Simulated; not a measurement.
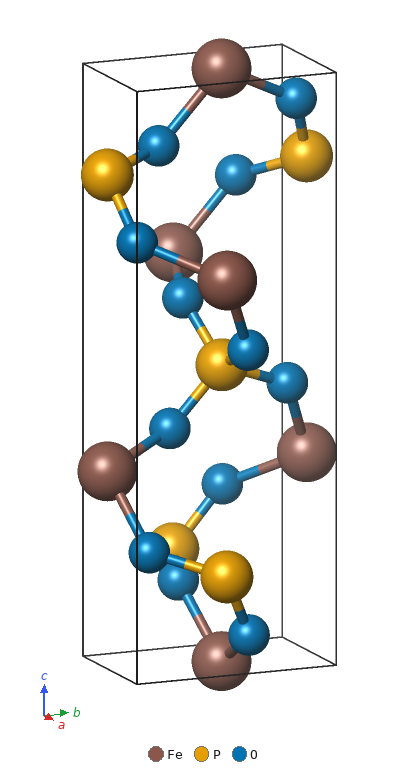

View slightly off an axis, drawn as a ball-and-stick model. The conventional unit cell is outlined; an atom on or near a face, edge or corner is repeated at each equivalent position.

Cell parameters: a = 5.027 Å, b = 5.027 Å, c = 11.234 Å, α = 90.00°, β = 90.00°, γ = 120.00°.

The composition is FePO4.

Question: What space-group symmetry does the structure have?

Answer: P3_121 (No. 152), with Fe on 3a, P on 3b, O on 6c and O on 6c.

Question: Give the coordination environment of P.

Answer: Each P has four O in a tetrahedral arrangement at about 1.5 Å.

Question: Describe the connectivity.

Answer: The bonds build a three-dimensional framework.

The structure was taken from a measured structure from the Crystallography Open Database. The atoms were relaxed in a fixed cell with DFT, PBE, plane-wave PAW, scalar-relativistic.

A run of the calculation behind this (18 atoms in its input) took 1.8 min of wall time on 4 threads of Intel Xeon Platinum 8259CL (Skylake/Cascade Lake), with a peak memory of 1.3 GiB. The host was shared, and the program was a development build.
